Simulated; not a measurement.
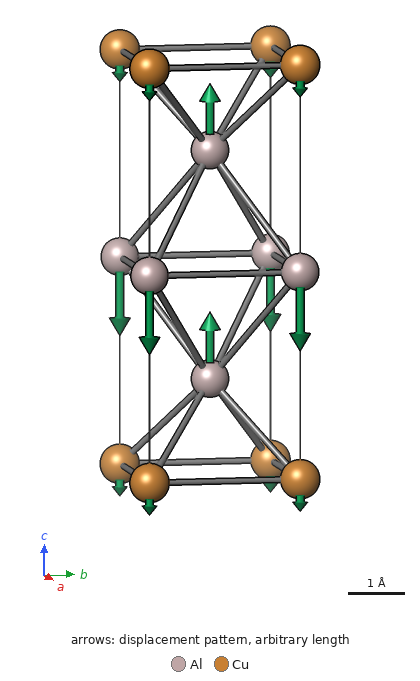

Normal modes of crystalline Al3Cu at 0.98 times its rest volume, at the zone centre. The optical levels lie at 99 (×2), 165 (×2), 196, 203 (×2), 247, 298 cm⁻¹. One mode is drawn. The green arrows give the relative displacements of the atoms. Style: ball-and-stick. Shown: the cell of the calculation, slightly off an axis.

Method: DFT PBE, scalar-relativistic, plane waves, PAW. (plane-wave cutoff 420 eV; k-point mesh 16 × 16 × 6; occupations fermi dirac; smearing width 0.15 eV; no spin polarisation)

The frequencies depend somewhat on the k-mesh and the smearing.

> Which of these frequencies is the drawn mode's?

The level at 298 cm⁻¹. This is the A₂u mode, the highest optical level, infrared-active by symmetry. The Al (1b) and Cu sublattices move against the Al (2h) sublattice, along c; the kinetic energy is shared as Al 94 %, Cu 6 %. The crystal is a metal, so free carriers screen the infrared response.

Run time: the PBE phonon run behind this took 81 s on one thread of AMD EPYC 9R45 (Zen 5), with a peak memory of 1.4 GiB. The command was `dft run input.yaml --threads 1 --pin off --max-ram 3072MiB --backend cpu --events-out ev --progress --plain --runs-dir out`. The host was shared, and the program was a development build.
